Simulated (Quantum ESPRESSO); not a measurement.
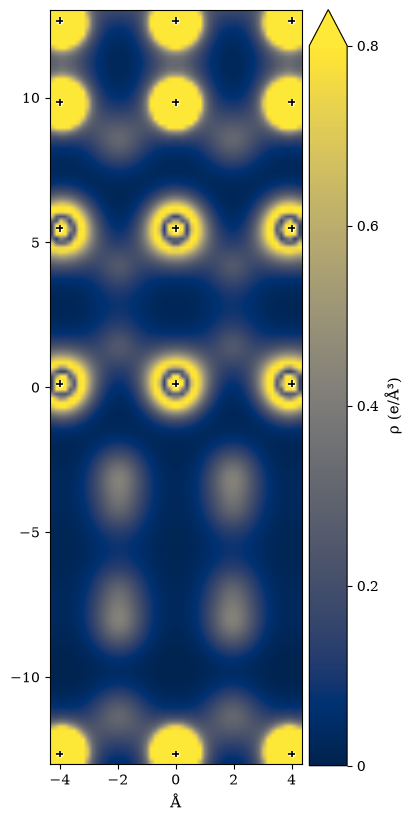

The valence pseudo-density on a plane through atoms (crosses mark nuclei in the plane).

Level of theory: Kohn-Sham DFT of a periodic cell, PBEsol, GBRV 1.5 PBEsol (Quantum ESPRESSO).

Candidates:
A. WS₂, a = 3.18 Å, b = 3.18 Å, c = 12.50 Å, α = 90.00°, β = 90.00°, γ = 120.00°. Space group P6₃/mmc; computed pressure about −3 GPa in this cell.
B. InSe, a = 4.00 Å, b = 4.00 Å, c = 25.32 Å, α = 90.00°, β = 90.00°, γ = 120.00°. Space group R3m; not relaxed (largest force 0.3 eV/Å).
C. Sr, a = 6.08 Å, b = 6.08 Å, c = 6.08 Å, α = 90.00°, β = 90.00°, γ = 90.00°. Space group Fm-3m.

### Which system is this?

Candidate B: InSe on the (100) plane of the conventional cell, which holds In and Se. In–In (2.82 Å): the density is about 0.32 e/Å³ at the midpoint.

Cost: 3 timed runs behind this (PBEsol single point) took 11 s to 6.2 min of wall time each, on 2 MPI ranks of Arm Neoverse V1 or Arm Neoverse V2. The hosts were shared with other jobs, which can slow a run. Quantum ESPRESSO was version 7.5.
